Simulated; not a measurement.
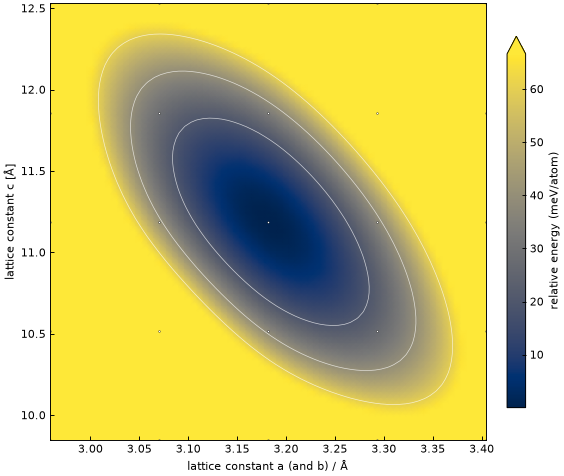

Hf₂Cu (I4/mmm, No. 139; 3 atoms in the cell). The energy is mapped over the lattice constants a and c of the conventional cell. First axis: lattice constant a (and b). Second axis: lattice constant c. Nothing is relaxed (fractional coordinates fixed). Grid: 5 × 5 points. Points are written as (first, second). Energies are in meV/atom, from the lowest grid point. Method: DFT PBE, scalar-relativistic, plane waves, PAW. Settings: cutoff 520 eV, k-mesh 18×18×18, cold smearing 0.2 eV, no spin polarisation.

The picture shows a smooth colour map with a few white contour lines, dots at the grid points, one colour for all values above the top of the scale. Between grid points the surface is interpolated.

### Estimate the position of the minimum and the force constants in these coordinates.

The interpolated minimum is at lattice constant a (and b) ≈ 3.181 Å, lattice constant c ≈ 11.19 Å. The curvatures there are about 19 eV/Å² and 0.47 eV/Å², with a cross term of about 1.9 eV/Å² (per cell of 3 atoms). Round the minimum the valley is strongly tilted: raising lattice constant a (and b) shifts the best value of lattice constant c downwards (coupling k₁₂/√(k₁₁k₂₂) about 0.6).

The run behind this (3 atoms in its input) took 14 min of wall time on 2 threads of Arm Neoverse V2. Command: `dft run input.yaml --threads 2 --pin off --max-ram 4096MiB --backend cpu --events-out ev --progress --plain --runs-dir out`. The host was shared with other jobs. The program was a development build.
